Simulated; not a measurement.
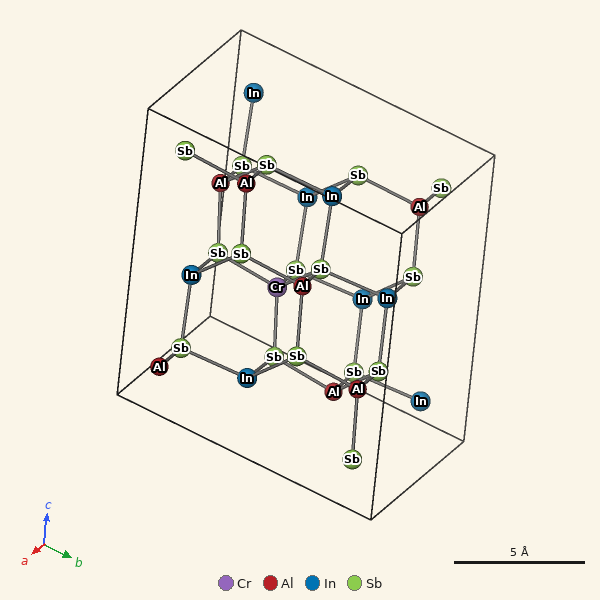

Drawn in the ball-and-stick manner and seen slightly off an axis. The outline marks the supercell. The host is AlInSb₂, in a cell of 32 sites, and the cell is neutral.

Spot the defect.

Chromium on an aluminium site (a substitutional impurity). It is bonded to four Sb in a distorted tetrahedral arrangement at about 2.7 Å.

All computed values are from DFT PBE, scalar-relativistic, plane waves, PAW. Settings: a basis cut at 420 eV, a 2×2×2 sampling of the Brillouin zone, Gaussian smearing of 0.02 eV, collinear spins.

Is a magnetic moment found?

Yes, a net moment of 3.0 μB per cell in this solution.

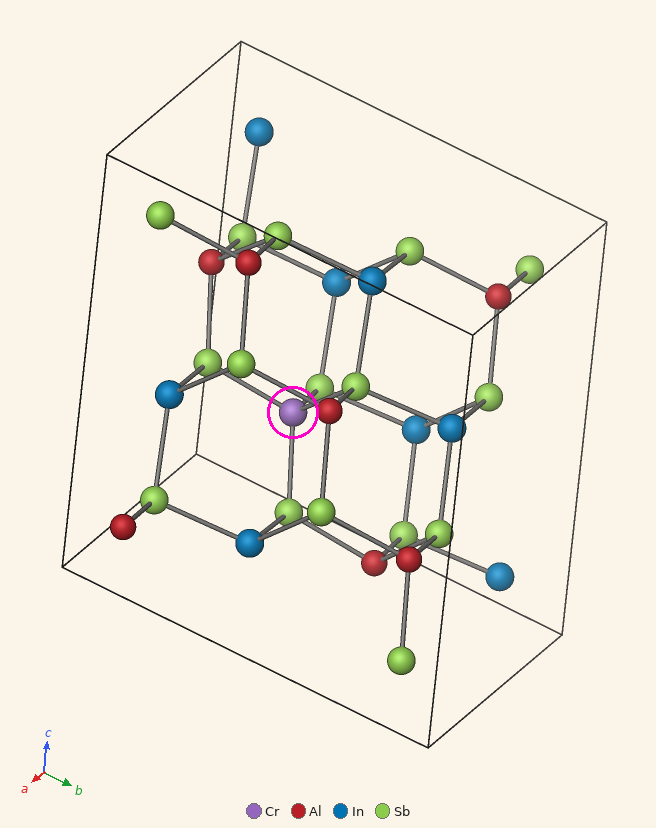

The same cell with a ring at the defect's site.

The atoms were relaxed in the host's cell with the program, DFT PBE, scalar-relativistic, plane waves, PAW.

Timing: the PBE relaxation behind this (32 atoms in its input) took 4.1 min of wall time on 4 threads of virtual AMD Turin (Zen 5), with a peak memory of 4.7 GiB. The machine was shared with other jobs. The program was a development build.
